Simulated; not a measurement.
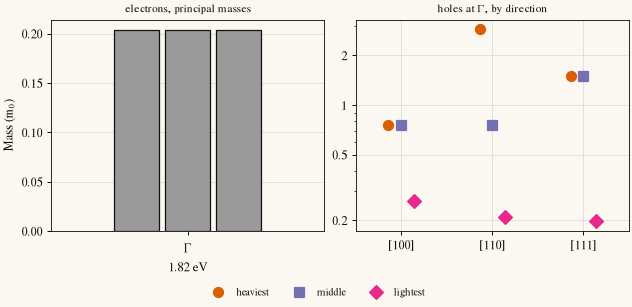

Effective masses at the band extrema of zincblende AgI, space group F-43m, 2 atoms in the primitive cell, in a cell relaxed beforehand (cubic a = 6.577 Å), in units of the free-electron mass, from finite differences of the levels. Left, the three principal masses of each conduction valley, with its energy above the valence top; right, the masses of the bands that meet at the valence top.

Method: r2SCAN, built-in PAW set, no spin polarisation, no spin-orbit coupling, 6×6×6 k mesh, 500 eV cutoff, fixed occupations.

> What are the masses of the lowest valley?

It lies at Γ, 1.82 eV above the valence top, and is isotropic with m* = 0.204.

> How do the hole masses depend on direction?

Along [100] 0.76, 0.76 and 0.264; along [110] 2.88, 0.76 and 0.21; along [111] 1.49, 1.49 and 0.197.

Spin-orbit coupling is left out, which matters for I. The PAW data sets were made with another functional. LDA, GGA and most meta-GGA functionals understate gaps. Without spin-orbit coupling the bands that meet at the top aren't the heavy and light holes of experiment. An understated gap makes light masses too light.

Cost: a run of the calculation behind this (2 atoms in its input) took 15 s (wall time) on one thread of Arm Neoverse V1, with a peak memory of 0.45 GiB. Launch command: `dft run input.yaml --threads 1 --pin off --max-ram 3072MiB --backend cpu --events-out ev --progress --plain --runs-dir out`. The host was shared, so the time is rough. The program was a development build.
